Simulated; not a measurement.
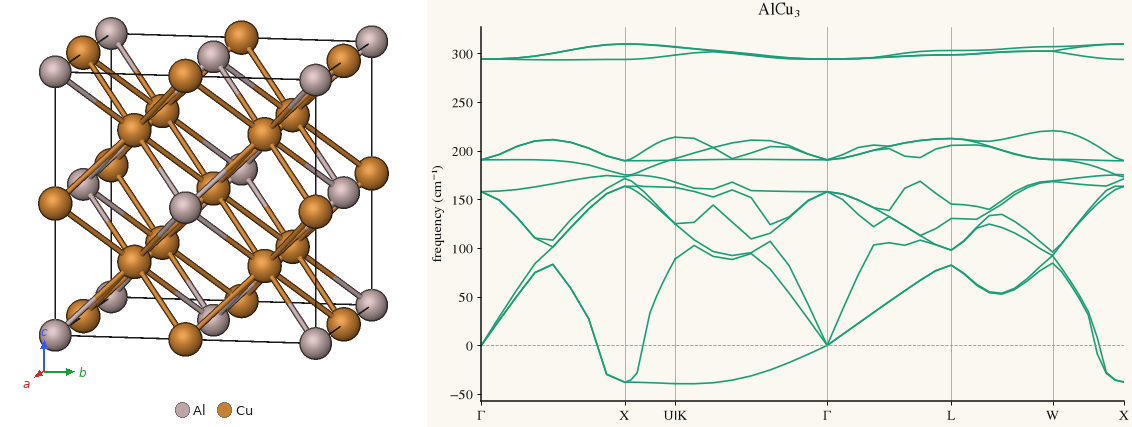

The picture above shows the phonon dispersion along Γ–X–U|K–Γ–L–W–X for AlCu₃, space group Fm-3m (No. 225). Imaginary frequencies are drawn as negative. The conventional cell is drawn beside the plot.

The given structure:
```
CELL_PARAMETERS angstrom
0.00000 2.86888 2.86888
2.86888 0.00000 2.86888
2.86888 2.86888 0.00000
ATOMIC_POSITIONS crystal
Al 0.00000 0.00000 0.00000
Cu 0.50000 0.50000 0.50000
Cu 0.25000 0.25000 0.25000
Cu 0.75000 0.75000 0.75000
```

Computed with an electronic-structure code: harmonic phonon frequencies at points of high symmetry, interpolated from the force constants of a q mesh with the long-range term in polar insulators, imaginary frequencies are negative; plane waves with PAW datasets, Γ-centred k mesh. Level: LDA, no spin polarisation.

- wave cutoff: 420 eV
- k mesh: 12×12×12
- occupations: Fermi–Dirac
- smearing width: 0.15 eV
- volume relative to the relaxed cell: 1.02
- phonon method: linear response
- q mesh: 2×2×2

This calculation gives: highest frequency on the path 309.8 cm⁻¹, lowest frequency at U 39.3i cm⁻¹ and lowest frequency on the path 39.4i cm⁻¹.

Now the cell is compressed by 2.0 % in volume, to 11.57 Å³/atom. Predict the effect.

The highest frequency on the path rises from 309.8 to 322.2 cm⁻¹ (+4.0 %), the lowest frequency at U goes from 39.3i to 37.5i cm⁻¹ and the lowest frequency on the path goes from 39.4i to 37.8i cm⁻¹. The shift of the highest frequency on the path amounts to a Grüneisen parameter of 1.98. Both cells are dynamically unstable.

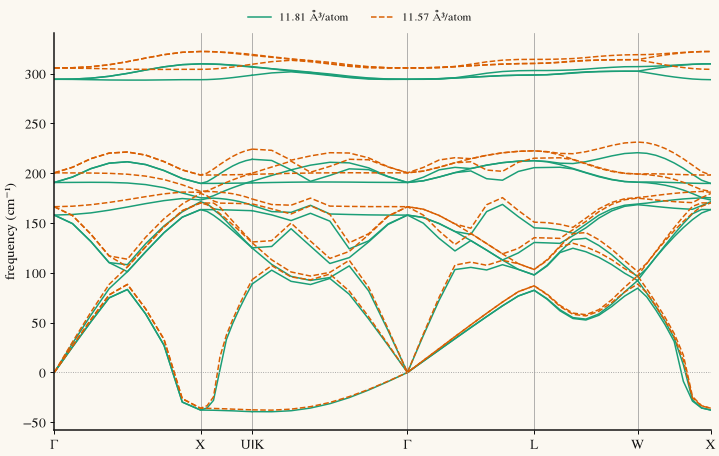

The two results together.

For both, limits of the calculation: metal sensitive to the k mesh; phonon interpolation lacks quadrupole term; vibrations at or below zero; the branches are interpolated from a coarse 2×2×2 mesh of wave vectors.

Timing: of two timed runs behind this (LDA phonon), the shorter took 5.9 min of wall time and the longer 6.5 min, on 2 threads of virtual AMD Turin (Zen 5). Launch command: `dft run input.yaml --threads 2 --pin off --max-ram 6144MiB --backend cpu --events-out ev --progress --plain --runs-dir out`. The hosts were shared with other jobs. The program was a development build.
